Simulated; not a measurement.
A series of calculations on IrO2

**1. Relaxation**

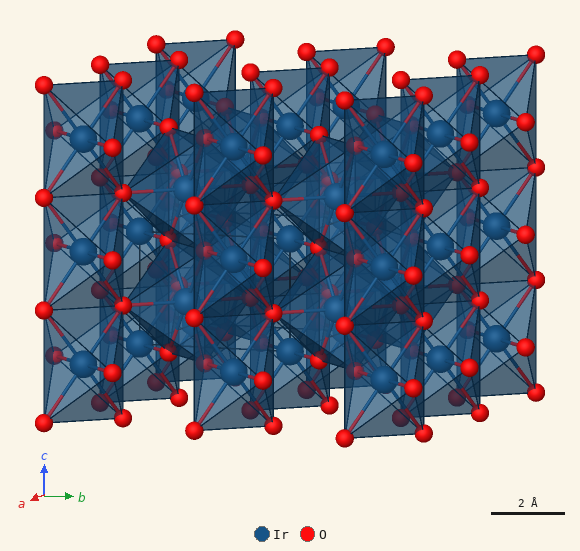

Starting structure of solid IrO₂ (set up in P4_2/mnm). A polyhedral model of the cell of the calculation, repeated 2 × 2 × 2 with one cell outlined, seen slightly off an axis.

Case: relaxed at 20 GPa.

Method: DFT PBE, scalar-relativistic, plane waves, PAW.

The input:
```yaml
crystal:
  lattice:
    - [4.4171454877, 0.0, 0.0]
    - [0.0, 4.4171454877, 0.0]
    - [0.0, 0.0, 3.1275318827]
  atoms:
    - { symbol: Ir, position: [0.5, 0.5, 0.5] }
    - { symbol: Ir, position: [0.0, 0.0, 0.0] }
    - { symbol: O, position: [0.6911746931, 0.6911746931, 0.0] }
    - { symbol: O, position: [0.8088253069, 0.1911746931, 0.5] }
    - { symbol: O, position: [0.3088253069, 0.3088253069, 0.0] }
    - { symbol: O, position: [0.1911746931, 0.8088253069, 0.5] }
basis:
  ecutwfc: 420
kpoints:
  mp_grid: { grid: [8, 8, 12] }
hamiltonian:
  xc: pbe
scf:
  occupations: { method: gaussian, width: 0.1 }
output:
  forces: true
  stress: true
  eigenvalues: true
relax:
  adjacent_minimum: "off"
  f_tol: 0.008
  max_steps: 50
  cell: { stress_tol: 0.08, p_target: 20.0 }
```

Command:
```bash
dft run input.yaml --threads 1 --pin off --max-ram 2560MiB --backend cpu --events-out ev --progress --plain --runs-dir out
```

**Predict the outcome.**

No atom moves by more than 0.005 Å relative to the cell. Cell: a = b 4.417 → 4.408 Å (−0.2 %), c 3.128 → 3.144 Å (+0.5 %). Volume +0.1 %. The space group stays P4_2/mnm (No. 136). Over 2 accepted moves (3 points after the start) the energy falls by 2.1 meV per atom. With the target pressure of 20 GPa, the enthalpy E + pV changes by −0.6 meV per atom. The largest force component goes from 0.034 to 0.0057 eV/Å. Pressure: 20.96 GPa at the start and 20.01 GPa at the end. At 1 point the geometry stayed and the basis and grid were re-selected for the new cell (energy shift of 0.1 meV per atom at most each time).

**2. Relaxation**

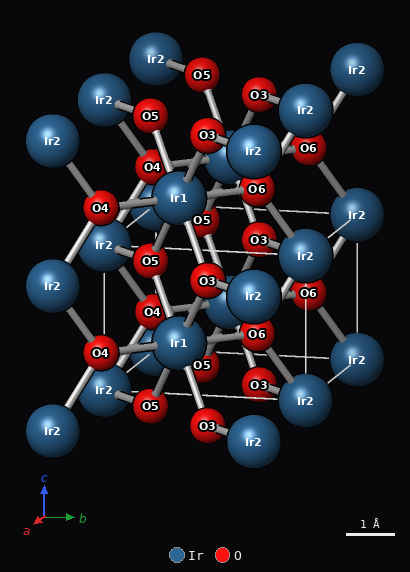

This is the input geometry for a relaxation of crystalline IrO2 (set up in P4_2/mnm). Style: ball-and-stick. Shown: the cell of the calculation, repeated 2 × 1 × 2 with one cell outlined, slightly off an axis.

Case: relaxed at 40 GPa.

These are results of DFT PBE, scalar-relativistic, plane waves, PAW, not measurements.

Input
```yaml
crystal:
  lattice:
    - [4.3293996424, 0.0, 0.0]
    - [0.0, 4.3293996424, 0.0]
    - [0.0, 0.0, 3.0882879295]
  atoms:
    - { symbol: Ir, position: [0.5, 0.5, 0.5] }
    - { symbol: Ir, position: [0.0, 0.0, 0.0] }
    - { symbol: O, position: [0.690731541, 0.690731541, 0.0] }
    - { symbol: O, position: [0.809268459, 0.190731541, 0.5] }
    - { symbol: O, position: [0.309268459, 0.309268459, 0.0] }
    - { symbol: O, position: [0.190731541, 0.809268459, 0.5] }
basis:
  ecutwfc: 420
kpoints:
  mp_grid: { grid: [8, 8, 12] }
hamiltonian:
  xc: pbe
scf:
  occupations: { method: gaussian, width: 0.1 }
output:
  forces: true
  stress: true
  eigenvalues: true
  write_density: true
  write_potential: true
  elf: true
  volumetric_format: npy
relax:
  adjacent_minimum: "off"
  f_tol: 0.008
  max_steps: 50
  cell: { stress_tol: 0.08, p_target: 40.0 }
```

Launched with:
```bash
dft run input.yaml --threads 1 --pin off --max-ram 2560MiB --backend cpu --events-out ev --progress --plain --runs-dir out
```

### What does the optimiser find from here?

The largest moves relative to the cell, 0.006 Å, are those of O3, O4, O5 and O6. O5 goes along [1 1 0]. Ir stays in place. The drawn cell changes as follows: a = b 4.329 → 4.314 Å (−0.3 %), c 3.088 → 3.119 Å (+1.0 %); the volume changes by +0.3 %. Among the contacts that change: Ir1–O3 1.936 → 1.942 Å. The space group stays P4_2/mnm (No. 136). After 3 accepted moves (5 points after the start) the energy has fallen by 9.2 meV per atom. With the target pressure of 40 GPa, the enthalpy E + pV changes by −1.9 meV per atom. The largest force component goes from 0.044 to 0.00073 eV/Å. The pressure goes from 42.49 to 40.00 GPa. At 2 points the geometry stayed and the basis and grid were re-selected for the new cell (energy shift of 0.2 meV per atom at most each time). Cost: 88 s on 1 thread of Arm Neoverse V1, with other jobs on the host, peak memory 0.44 GiB.

History of the run:

```
step  E − E(0), meV/atom  largest force component, eV/Å  pressure, GPa  volume, Å³/atom                      note
   0                0.00                         0.0445          42.49            9.648                          
   1              -10.59                         0.0081          39.66            9.683                          
   2               -9.02                         0.0021          40.00            9.677                          
   3               -9.17                         0.0021          40.03            9.677  same geometry, new basis
   4               -9.24                         0.0007          40.00            9.677                          
   5               -9.25                         0.0007          40.00            9.677  same geometry, new basis
```

After the run, drawn alike:

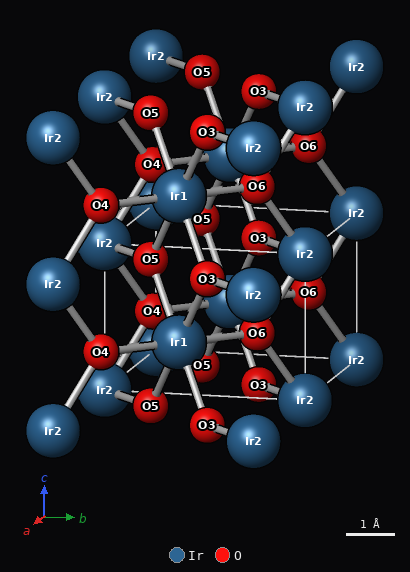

**3. Series**

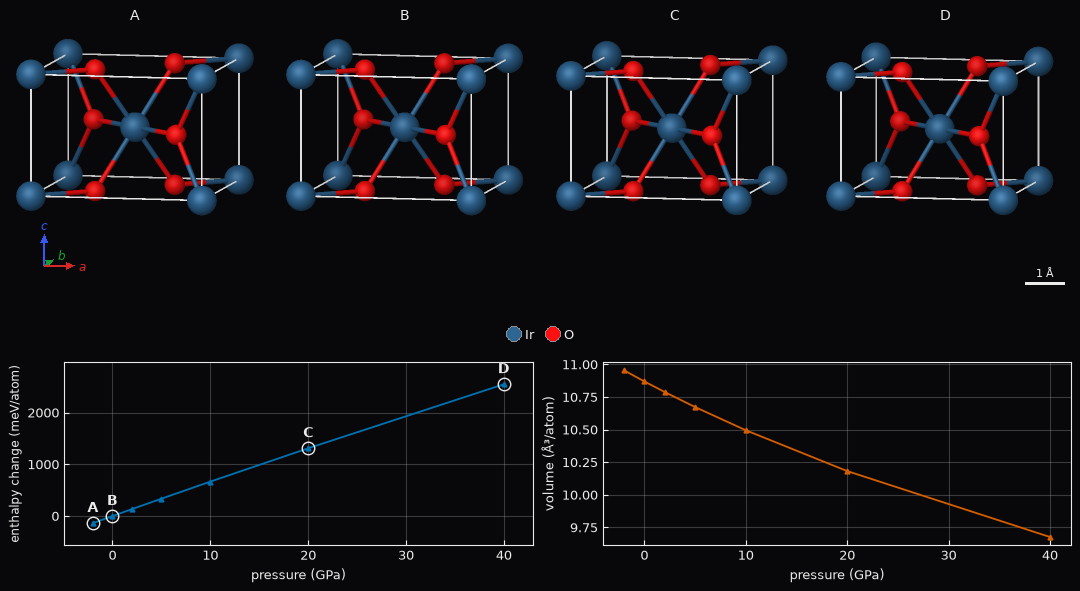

Members of a series of calculations on a crystal of IrO2 (set up in P4_2/mnm), marked on the first curve. The picture is a ball-and-stick view of the cell of the calculation, seen slightly off an axis.

All numbers below come from DFT PBE, scalar-relativistic, plane waves, PAW. Settings: plane-wave cutoff 420 eV; k-point mesh 8 × 8 × 12; occupations gaussian; smearing width 0.1 eV; no spin polarisation.

### Describe the series.

The structure is relaxed at several pressures. A (pressure −2.0 GPa): enthalpy change −136 meV/atom, volume 10.95 Å³ per atom. B (pressure 0.0 GPa): enthalpy change 0.0 meV/atom, volume 10.87 Å³ per atom. C (pressure 20.0 GPa): enthalpy change 1311 meV/atom, volume 10.18 Å³ per atom. D (pressure 40.0 GPa): enthalpy change 2549 meV/atom, volume 9.68 Å³ per atom. The rest compares A with D. The drawn cell changes as follows: a = b 4.543 → 4.314 Å (−5.0 %), c 3.184 → 3.119 Å (−2.0 %); the volume changes by −11.7 %. Some distances before and after: Ir–O 1.981 → 1.893 Å, Ir–O 2.013 → 1.942 Å.
